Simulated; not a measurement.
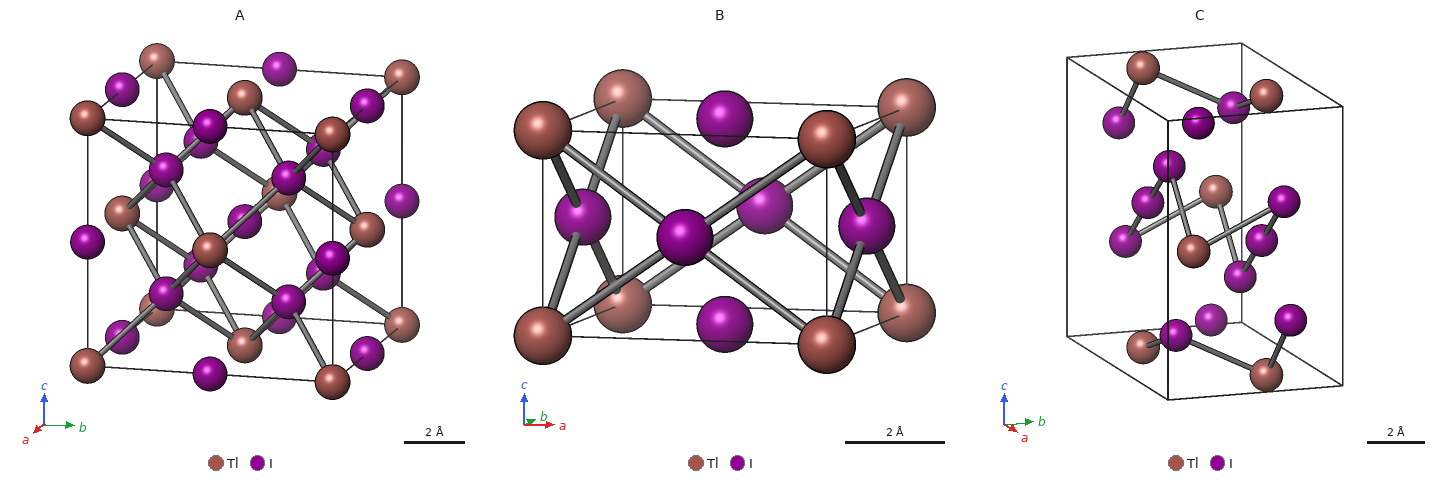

Three structures of TlI3, each relaxed to rest (conventional cells in solid outline, small ones repeated, each panel with its own scale). Method: DFT PBE, scalar-relativistic, plane waves, PAW, without spin polarisation.

Name the structure in each panel.

Answer. A: D0₃ (BiF₃ or Fe₃Al type), Fm-3m; B: 4 atoms a cell on a primitive tetragonal lattice, P4/mmm; C: 16 atoms a cell on a primitive orthorhombic lattice, Pnma.

Which of these is lowest in energy, and how far above it do the others lie?

Answer. C, then B (+263 meV/atom) and A (+343 meV/atom), energies at zero smearing.

Collect the results in a table.

Answer.
| panel | structure | E − E(lowest) (meV/atom) | volume (Å³/atom) | gap (eV) |
| --- | --- | --- | --- | --- |
| C | Pnma | 0 | 44.3 | 1.75 |
| B | P4/mmm | 263 | 37.9 | metal |
| A | Fm-3m | 343 | 38.4 | metal |

Some of these may be structure types tried for this composition rather than known phases, and the most stable form need not be among them. Gaps are taken on the k-mesh or band path of each run.

Timing: 3 timed runs behind this (PBE cell relaxation; inputs of 4 to 16 atoms) took 1.8 to 9.1 min of wall time each, on 1 to 4 threads of Arm Neoverse V2 or Intel Xeon Platinum 8259CL (Skylake/Cascade Lake). The hosts were shared, so the times are rough. The program was a development build.
